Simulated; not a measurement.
System: SiC, space group P6_3mc (No. 186).

The given structure:
```xyz
8
Lattice="3.0941 0.0000 0.0000 -1.5471 2.6796 0.0000 0.0000 0.0000 10.1293" Properties=species:S:1:pos:R:3 pbc="T T T"
Si    1.5471    0.8932    9.4997
Si    0.0000    1.7864    4.4351
Si    0.0000    0.0000    6.9680
Si    0.0000    0.0000    1.9033
C     1.5471    0.8932    7.5951
C     0.0000    1.7864    2.5304
C     0.0000    0.0000    5.0692
C     0.0000    0.0000    0.0045
```

Calculation: biaxial strain in the xy plane and strain along z of a crystal, fractional coordinates fixed, by plane-wave density functional theory with PAW datasets, free energies less that of the undisturbed cell. Level: PBE, no spin polarisation.

| setting | value |
| --- | --- |
| wave cutoff | 420 eV |
| k mesh | 12×12×4 |
| occupations | Gaussian |
| smearing width | 0.05 eV |
| k shift | (0, 0, 0) (mesh steps) |
| start | relaxed |

Predict the map of the energy change over strain zz and strain xx = yy. The grid: strain zz −0.08, −0.04, 0, 0.04, 0.08 ; strain xx = yy −0.08, −0.04, 0, 0.04, 0.08.

At the origin the energy is lower than all eight neighbouring grid points, so a minimum lies at or close to the given structure. The energy change is least, 0 meV/atom, at strain zz of 0 and strain xx = yy of 0, and largest, 511 meV/atom, at strain zz of −0.08 and strain xx = yy of −0.08. Near the origin the softest direction lies along strain zz, turned by about 6° so that strain xx = yy takes the opposite sign; the curvature across the valley is 2.2 times that along it.

Energy change (meV/atom); rows strain xx = yy, columns strain zz:
```tsv
	-0.08	-0.04	0	0.04	0.08
-0.08	511	373	319	327	380
-0.04	238	113	71	90	154
0	147	33	0	27	97
0.04	188	83	57	89	164
0.08	322	225	205	242	319
```

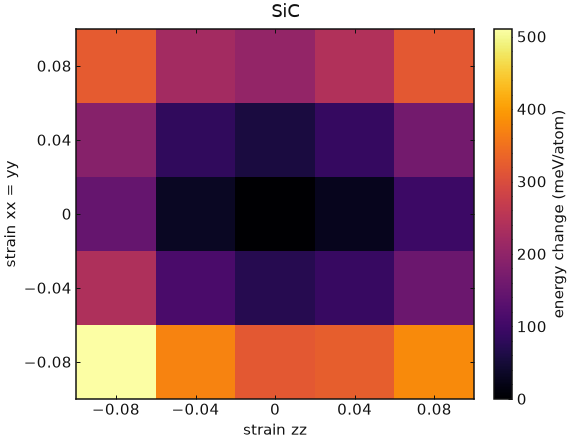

Time and hardware: 25 of the runs behind this (PBE single point; inputs of 8 atoms) took 1.8 to 3.5 s of wall time each (median 2.4 s), on 2 threads of Intel Xeon 6975P-C (Granite Rapids). Launch command: `dft run input.yaml --threads 2 --pin off --max-ram 5120MiB --backend cpu --events-out ev --progress --plain --runs-dir out`. The hosts were shared, so the times are rough. The program was a development build.
